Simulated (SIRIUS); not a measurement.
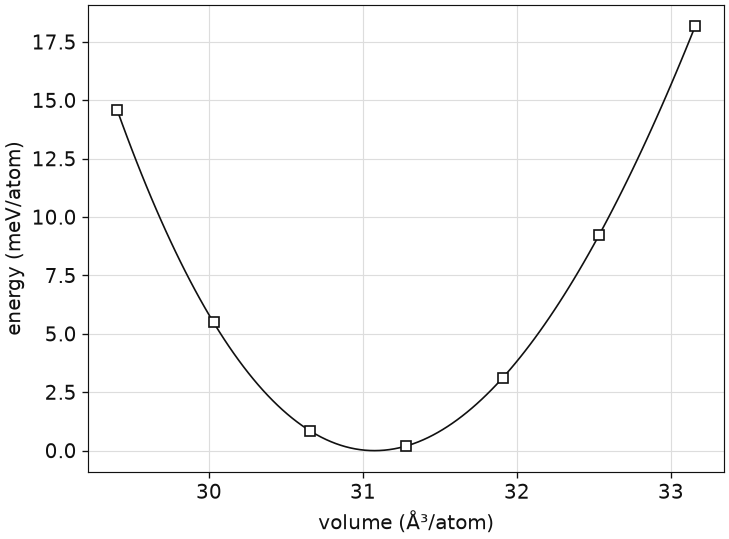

The picture above shows the energy against volume for SnTe, space group Fm-3m (No. 225).

Starting cell:
```xyz
2
Lattice="0.0000 3.1509 3.1509 3.1509 0.0000 3.1509 3.1509 3.1509 0.0000" Properties=species:S:1:pos:R:3 pbc="T T T"
Te    3.1509    3.1509    3.1509
Sn    0.0000    0.0000    0.0000
```

Computed with SIRIUS 7.10.0: plane-wave DFT, no spin polarisation; energies at scaled volumes of the given cell, shape and fractions fixed, counted from the fit's minimum, third-order Birch-Murnaghan fit. Level: PBEsol.

```tsv
setting	value
k mesh	7×7×7
occupations	Fermi–Dirac
smearing width	0.05 eV
potentials	dojo sr pbesol 0.4.1 standard
wave cutoff	1102 eV
density cutoff	4408 eV
```

This calculation gives: equilibrium volume 31.07 Å³/atom and bulk modulus 47.0 GPa.

Now Sn is replaced by Mg on all its sites, which gives MgTe in the same structure. The second calculation uses wave cutoff 1151.586 eV and k mesh 8×8×8. What happens?

The equilibrium volume falls from 31.07 to 25.78 Å³/atom (−17 %) and the bulk modulus rises from 47.0 to 49.9 GPa (+6.2 %).

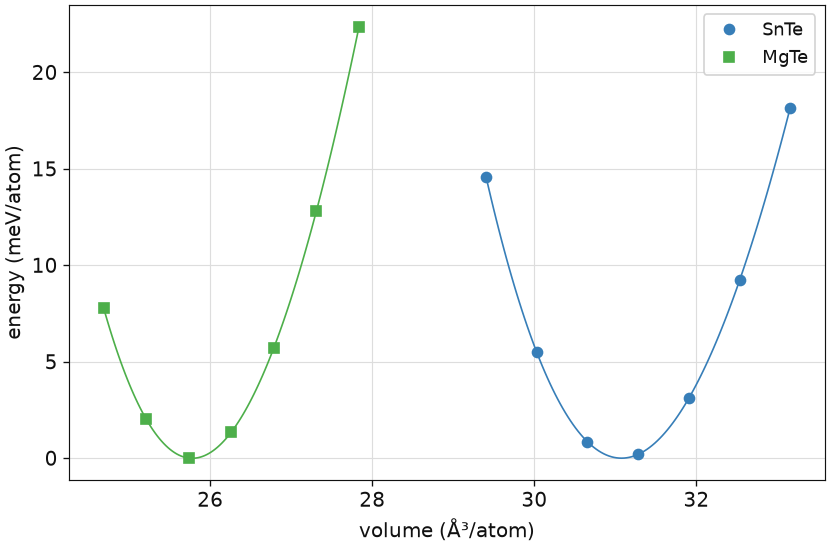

The two results together.

V0 and the bulk modulus come from third-order Birch–Murnaghan fits.

Of two timed runs behind this (PBEsol equation of state; inputs of 2 atoms), the shorter took 6 min of wall time and the longer 6.8 min, on one thread of Arm Neoverse V1 or Arm Neoverse V2. The hosts were shared with other jobs, which can slow a run.
